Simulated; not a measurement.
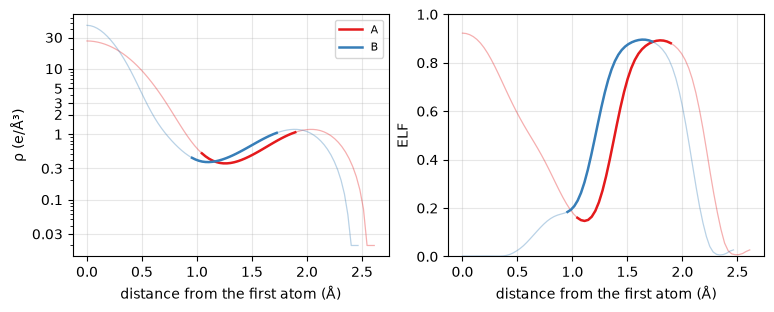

Figure. ZnCdS$_{2}$. Valence charge density (pseudo) and electron localisation function along straight lines between neighbouring atoms. Thin, pale parts lie inside the atomic spheres.

Space group P-4m2; a structure from a database of computed crystals, not necessarily the ambient phase; changed on purpose from its base cell (strained and moved within a subgroup); computed pressure about −4 GPa in this cell.

The calculation used an electronic-structure code, DFT PBE, scalar-relativistic, plane waves, PAW.

In a PAW calculation such maps are meaningful between the atoms, not at the nuclei.

### Which curve belongs to which contact (Cd–S and Zn–S)? The first atom named is at distance zero.

Curve A: Cd–S (2.61 Å): ρ at the midpoint is about 0.36 e/Å³; the ELF peaks at about 0.90 in the valence shell of S, 0.8 Å from its nucleus, and drops to about 0.15 between the two atoms. Curve B: Zn–S (2.46 Å): ρ at the midpoint is about 0.41 e/Å³; the ELF peaks at about 0.90 in the valence shell of S, 0.8 Å from its nucleus, and is about 0.55 at the midpoint.

The PBE single point behind this (4 atoms in its input) took 30 s on one thread (processor not recorded). Launch command: `dft run input.yaml --threads 1 --pin off --max-ram 1331MiB --backend cpu --events-out ev --progress --plain --runs-dir out`. The program was a development build.
